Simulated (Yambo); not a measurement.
System: wurtzite GaAs, space group P6_3mc, 4 atoms in the cell; a = 3.994 Å, c = 6.586 Å (hexagonal axes). Starting point: PBE, PseudoDojo 0.4.1 SR PBE standard, no spin polarisation, no spin-orbit coupling, 3×3×4 k mesh, 1143 eV cutoff, fixed occupations (Yambo 5.3.0). Many-body step: HF with cutoff of exchange and Vxc 84 Ry.

In PBE the smallest gap over these k points is 0.47 eV, with direct gaps of 0.47 eV at Γ, 2.15 eV at A and 3.80 eV at H.

### What does HF give?

Over the k points that were corrected, the smallest gap goes from 0.47 eV in PBE (direct at Γ) to 6.15 eV in HF (direct at Γ), a change of +5.68 eV (+1211 %). Counted from the valence top, the lowest empty level moves by +5.68 eV at Γ, +6.22 eV at A and +6.12 eV at H; over the 10 points that were corrected the shifts run from +5.68 to +6.62 eV: a spread of 0.94 eV on a mean of 6.20 eV, so one scissor shift doesn't describe this level. The top filled level also moves against the valence top, by −1.05 eV at (0.00, 0.33, −0.50).

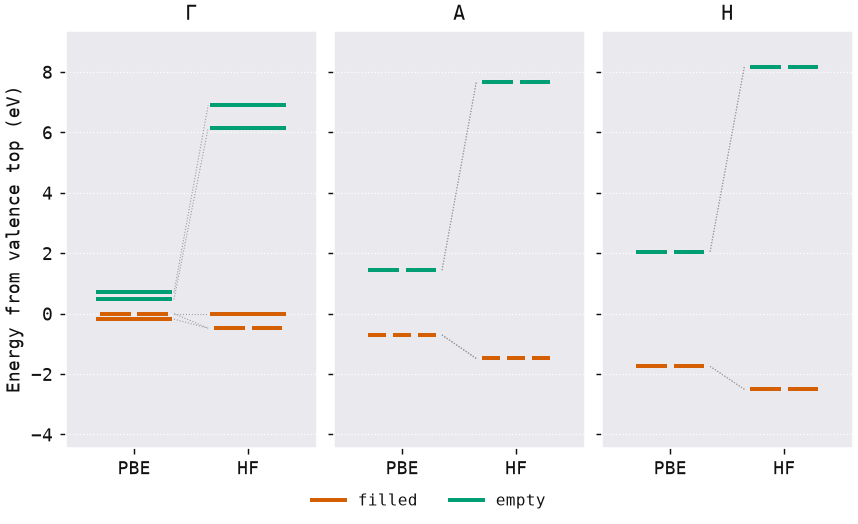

Levels at Γ, A and H in PBE and in HF, each set counted from its own valence top. Only the states that were corrected are drawn, so degenerate partners can be missing.

| k point | PBE direct gap (eV) | HF direct gap (eV) |
| --- | --- | --- |
| Γ | 0.47 | 6.15 |
| A | 2.15 | 9.14 |
| H | 3.80 | 10.67 |

Hartree-Fock has no screening and overstates gaps by far. The k mesh is coarse (spacing up to 0.61 Å⁻¹), so the values aren't converged. The potentials hold a filled d shell without the s and p states of that shell, which can shift GW and Hartree-Fock gaps by tenths of an eV. An odd mesh through Γ misses points on the zone boundary, where band edges often lie. Spin-orbit coupling is left out, which matters for As. The usual form of GaAs is zincblende.

The Yambo run behind this (4 atoms in its input) needed 21 s (wall time) on one thread of Arm Neoverse V2. The host was shared with other jobs, which can slow a run. The ground-state run before it isn't counted.
